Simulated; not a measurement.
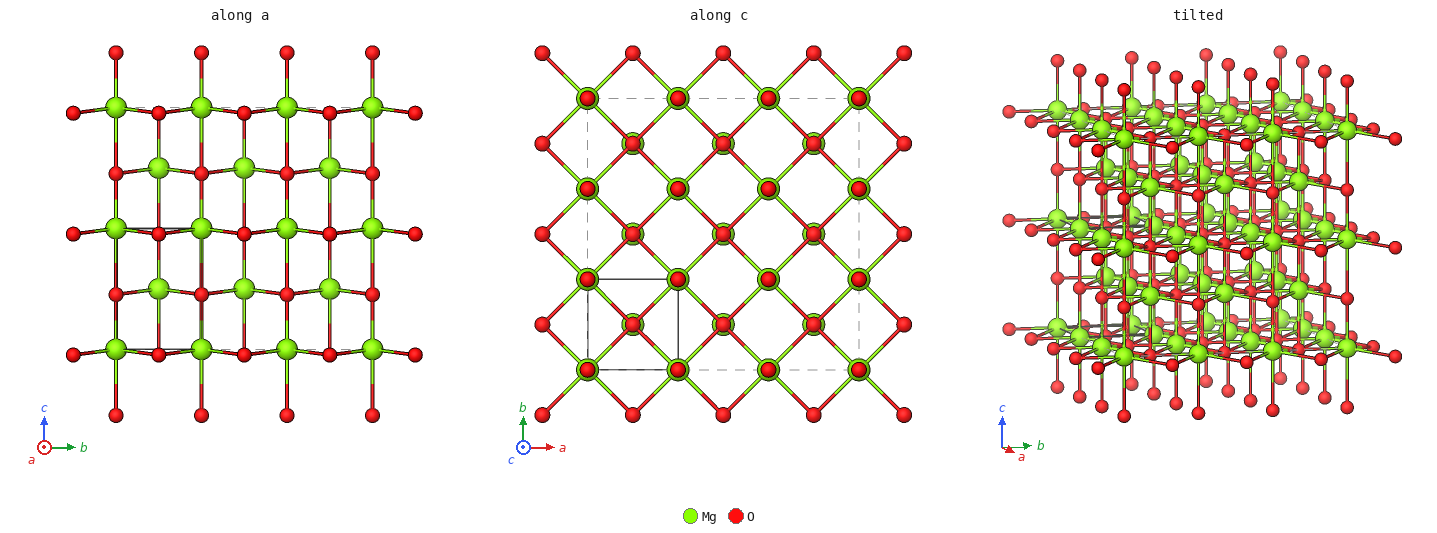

This ball-and-stick model is shown along the a axis, along the c axis and slightly off an axis. One conventional unit cell is drawn solid; the view covers 3×3×2 cells. Some atoms of the next cells are drawn as well.

It has the composition MgO. Its lattice is body-centred tetragonal, its space group I4mm (No. 107). In the cell are 2 Mg, 2 O, which makes 2 formula units. Mg bonds to six O in a distorted octahedral arrangement. The neighbours of O are six Mg in a distorted octahedral arrangement. The bonds build a three-dimensional framework.

Source of the structure: a measured structure from the Crystallography Open Database. The cell was then strained or its atoms displaced on purpose. It was run through an electronic-structure code as a DFT input.

At this level of theory the run's own cell isn't at rest (force components up to 1.2 eV/Å), so its distances can differ from those at equilibrium, the more so the softer the solid.

Cost: the PBE single point behind this (2 atoms in its input) took 1.1 s on one thread of Intel Xeon 6975P-C (Granite Rapids), with a peak memory of 0.35 GiB. The host was shared, and the program was a development build.
